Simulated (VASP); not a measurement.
# Energy of CdS along an even scaling of the cell

System: CdS (P6₃mc, 4 atoms in the cell).
Method: Kohn-Sham DFT of a periodic cell, PBEsol, VASP PAW PBE potentials, recommended, no spin polarisation (VASP 6.6.1).

The 7 runs differ only in the geometry, by an even scaling of the cell at fixed fractional positions. The structure derives from an entry of the Crystallography Open Database.

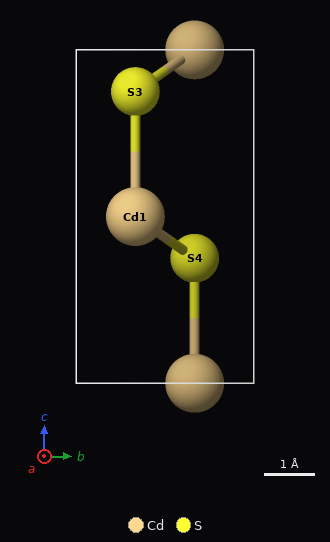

Figure 1. The structure of run 4 (ball-and-stick view of the cell of the calculation, along the a axis; atoms are numbered from 1 in the order of the input).

## INCAR of run 4
```
  PREC = Accurate
  ENCUT = 520
  EDIFF = 1E-7
  ISMEAR = -1
  SIGMA = 0.05
  LREAL = F
  LASPH = T
  NELM = 60
  ALGO = Normal
  ISIF = 2
  LWAVE = F
  LCHARG = F
  GGA = PS
  NBANDS = 26
```

## KPOINTS of run 4
```
Automatic mesh
0
Gamma
  7 7 4
```

## POSCAR of run 4
```
CdS
1.0
    4.1500000000      0.0000000000      0.0000000000
   -2.0750000000      3.5940054257      0.0000000000
    0.0000000000      0.0000000000      6.7370000000
Cd S
2 2
Direct
    0.6666666667      0.3333333333      0.5000000000
    0.3333333333      0.6666666667      0.0000000000
    0.6666666667      0.3333333333      0.8750000000
    0.3333333333      0.6666666667      0.3750000000
```

Command:
```bash
cat potpaw_PBE.64/Cd/POTCAR potpaw_PBE.64/S/POTCAR > POTCAR
mpirun -np 1 vasp_std > vasp.out
```

Run 6 differs from it as follows:
```diff
-    4.1500000000      0.0000000000      0.0000000000
-   -2.0750000000      3.5940054257      0.0000000000
-    0.0000000000      0.0000000000      6.7370000000
+    4.2046115259      0.0000000000      0.0000000000
+   -2.1023057629      3.6413003944      0.0000000000
+    0.0000000000      0.0000000000      6.8256549035
```

## Results, with one run withheld

```tsv
run	volume per atom (Å³)	free energy per atom, from the lowest run given (meV)	pressure (GPa)	gap on the mesh (eV)
1	23.614	13.06	3.57	1.20
2	24.116	4.27	2.02	1.15
3	24.618	0.08	0.63	1.11
4	25.121	0.00	−0.61	1.06
5	25.623	3.57	−1.71	1.01
6	26.126	?	?	?
7	26.628	20.17	−3.57	0.93
```

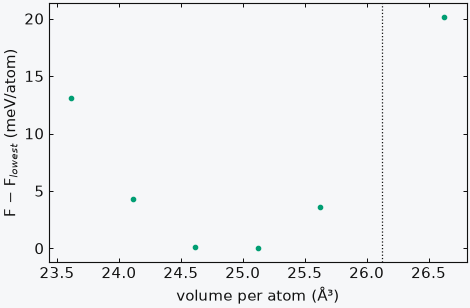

Figure 2. Free energy per atom of the runs given; the dotted line marks run 6.

Fit the runs given and predict run 6.

A cubic polynomial in V^(−2/3) (the Birch–Murnaghan form), fitted to the 6 runs given, misses them by under 0.01 meV per atom. With x = V^(−2/3) − 0.11721 Å⁻², it reads F = −0.43319 − 205.33 x + 7.7357e+05 x² + 2.2611e+06 x³ (meV per atom). At run 6 it gives 10.42 meV per atom, and the run itself gives 10.41. The slope of the fit gives a pressure −dF/dV of −2.66 GPa there, and the run prints −2.69 GPa. The fit has its minimum at 24.878 Å³ per atom, where V d²F/dV² gives 61 GPa. Cell shape and fractional positions are held, so this is the stiffness under even scaling; the relaxed bulk modulus wasn't computed. The gap on the mesh goes, without turning, from 1.20 eV in run 1 to 0.93 eV in run 7; run 6 has 0.97 eV. These are gaps of this functional on this mesh, which can miss the band edges; they aren't the measured gap.

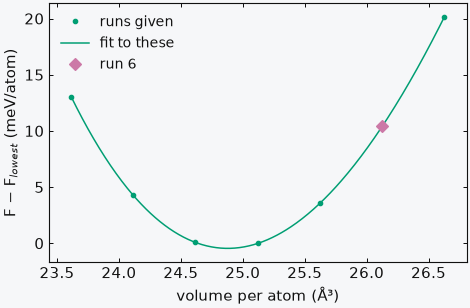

Figure 3. The fit and the withheld run.

## OSZICAR and lines of OUTCAR (run 6)
```
N       E                     dE             d eps       ncg     rms          rms(c)
DAV:   1     0.243032961444E+03    0.24303E+03   -0.17487E+04  1248   0.126E+03
DAV:   2    -0.847869682542E+00   -0.24388E+03   -0.23585E+03  1372   0.315E+02
DAV:   3    -0.144530924170E+02   -0.13605E+02   -0.13517E+02  1476   0.744E+01
DAV:   4    -0.145935919006E+02   -0.14050E+00   -0.14037E+00  1428   0.737E+00
DAV:   5    -0.145956961203E+02   -0.21042E-02   -0.21041E-02  1492   0.895E-01    0.980E+00
DAV:   6    -0.136172218288E+02    0.97847E+00   -0.18472E+00  1658   0.145E+01    0.789E+00
DAV:   7    -0.135952587534E+02    0.21963E-01   -0.56734E-01  1294   0.408E+00    0.376E+00
DAV:   8    -0.135899994476E+02    0.52593E-02   -0.70579E-02  1322   0.261E+00    0.424E-01
DAV:   9    -0.135882144687E+02    0.17850E-02   -0.12873E-02  1390   0.136E+00    0.121E-01
DAV:  10    -0.135883488264E+02   -0.13436E-03   -0.10592E-03  1380   0.310E-01    0.997E-02
DAV:  11    -0.135884314319E+02   -0.82605E-04   -0.15628E-04  1392   0.799E-02    0.651E-02
DAV:  12    -0.135884449888E+02   -0.13557E-04   -0.76733E-05  1300   0.444E-02    0.250E-02
DAV:  13    -0.135884435751E+02    0.14137E-05   -0.87186E-06  1416   0.243E-02    0.747E-03
DAV:  14    -0.135884444025E+02   -0.82745E-06   -0.16214E-06  1308   0.100E-02    0.325E-03
DAV:  15    -0.135884443471E+02    0.55409E-07   -0.15776E-07  1264   0.234E-03
   1 F= -.13588444E+02 E0= -.13588444E+02  d E =-.132900E-05
[... from OUTCAR:]
  free energy    TOTEN  =       -13.58844435 eV
  energy without entropy =      -13.58844302  energy(sigma->0) =      -13.58844368
 E-fermi :   1.2988     XC(G=0):  -9.1287     alpha+bet : -6.7322
  free  energy   TOTEN  =       -13.5884443471 eV
  energy  without entropy=      -13.5884430181  energy(sigma->0) =      -13.58844368
```

Wall times with 4 atoms in the input: PBEsol single point, 71 s; PBEsol equation of state (6 runs), 76 to 88 s each. They ran on one MPI rank of Intel Xeon Platinum 8375C (Ice Lake). Each time covers all that its run computed. The hosts were shared, so the times are rough.
